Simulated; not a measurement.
**Ga: density, localisation and related maps**

Input

```
crystal:
  lattice:
    - [2.2463216903, -3.8047911717, 0.0]
    - [2.2463216903, 3.8047911717, 0.0]
    - [0.0, 0.0, 4.493636669]
  atoms:
    - { symbol: Ga, position: [0.3451, 0.6549, 0.419] }
    - { symbol: Ga, position: [0.1549, 0.8451, 0.919] }
    - { symbol: Ga, position: [0.6549, 0.3451, 0.581] }
    - { symbol: Ga, position: [0.8451, 0.1549, 0.081] }
hamiltonian:
  xc: pbe
  pseudopotentials: { kind: paw }
kpoints:
  mp_grid: { grid: [7, 7, 6] }
scf:
  occupations: { method: fermi_dirac, width: 0.05 }
output:
  forces: true
  stress: true
  eigenvalues: true
  write_density: true
  write_potential: true
  elf: true
  volumetric_format: npy
```

Command:

```sh
dft run input.yaml --threads 2 --pin off --max-ram 5632MiB --backend cpu --events-out ev --progress --plain --runs-dir out
```

Below, planes, directions and counts refer to the conventional cell (a = 4.49 Å, b = 7.61 Å, c = 4.49 Å, α = 90.00°, β = 90.00°, γ = 90.00°).

Space group Cmce; computed pressure about 3 GPa in this cell.

Computed with Kohn-Sham DFT of a periodic cell, PBE, built-in PAW.

Core electrons are frozen (PAW), and the valence fields are smoothed inside the atomic spheres.

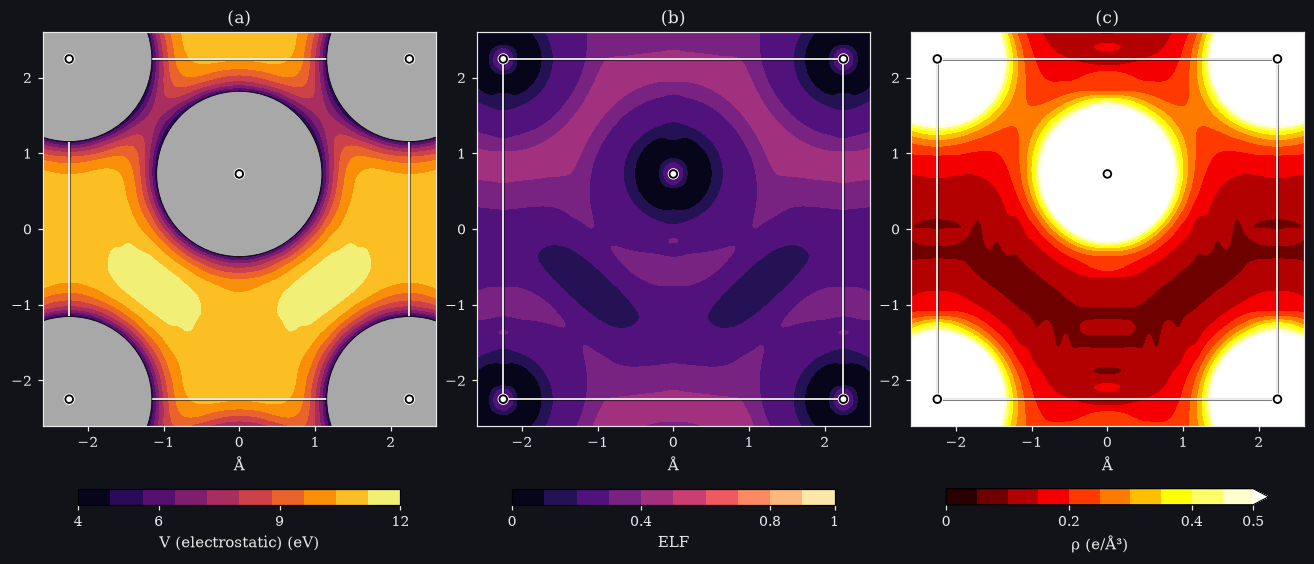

Figure 1. (a) electrostatic potential (local pseudopotential plus Hartree) felt by an electron; (b) electron localisation function; (c) valence electron density on the (010) plane of the conventional cell. Circles mark the nuclei in the plane (Ga). Grey discs cover the atomic cores in the potential map.

**What does the map show?**

The section cuts through Ga sites.
Between the atoms the lowest density in this plane is 0.08 e/Å³.
Outside the cores the potential energy rises away from the atoms and is highest about 1.9 Å from the nearest atoms; its zero is arbitrary.

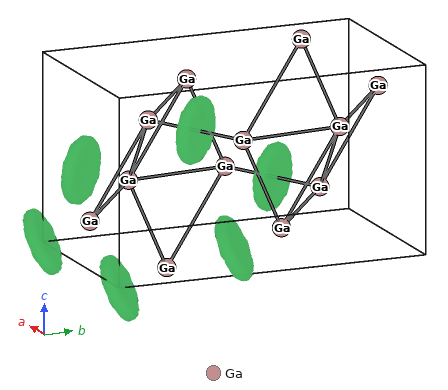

Figure 2. Isosurface of the ELF at 0.55 (green), seen at an oblique angle. Only the valence region is drawn (cores and ρ < 0.01 e/Å³ removed). Sticks mark near contacts.

**Where are the electrons localised?**

The ELF exceeds this value in four regions between bonded Ga–Ga atoms, counted in one cell of 8 atoms. Regions shared between cells count once. Along the contacts the grid gives the following. Ga–Ga (2.47 Å): the ELF peaks at about 0.65 between the atoms. Ga–Ga (2.67 Å): the ELF reaches about 0.50 near the midpoint.

**Does the calculation give a band gap?**

It has no gap at the Fermi level in this calculation.

Run time: a run of the PBE single point behind this (4 atoms in its input) took 11 s of wall time on 2 threads of Arm Neoverse N1, with a peak memory of 0.4 GiB. The host was shared with other jobs. The program was a development build.
